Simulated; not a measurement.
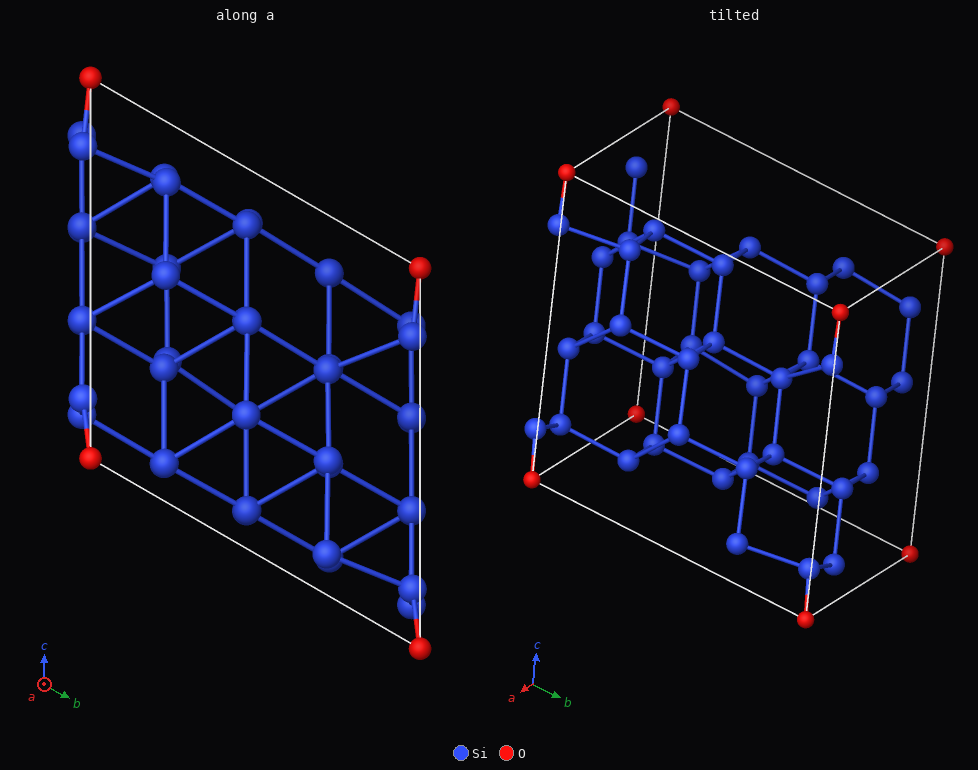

Ball-and-stick drawing of the structure, looking along the a axis and slightly off an axis. One simulation cell is framed, with atoms on its boundary repeated.

Si₃₂O, a = 9.47 Å, b = 9.47 Å, c = 9.47 Å, α = 109.47°, β = 109.47°, γ = 109.47°.

All computed values are from DFT PBE, scalar-relativistic, plane waves, PAW. Settings: a cutoff energy of 420 eV, k-point mesh 2×2×2, Gaussian smearing of 0.02 eV, no spin polarisation.

Classify it as metallic or gapped, with the value.

A semiconductor at this level, with a gap of 1.30 eV on the k-mesh (the true edges may lie between mesh points, so the gap can be somewhat smaller).

The structure was taken from a structure listed in the Materials Project, repeated into a supercell with a point defect put in. Later steps of the study changed the cell or its atoms. The atoms were relaxed in a fixed cell with the program, DFT PBE, scalar-relativistic, plane waves, PAW.

Time and hardware: the PBE relaxation behind this (33 atoms in its input) needed 3.3 min on 4 threads of Arm Neoverse V1, with a peak memory of 1.5 GiB. The host was shared, so the time is rough. The program was a development build.
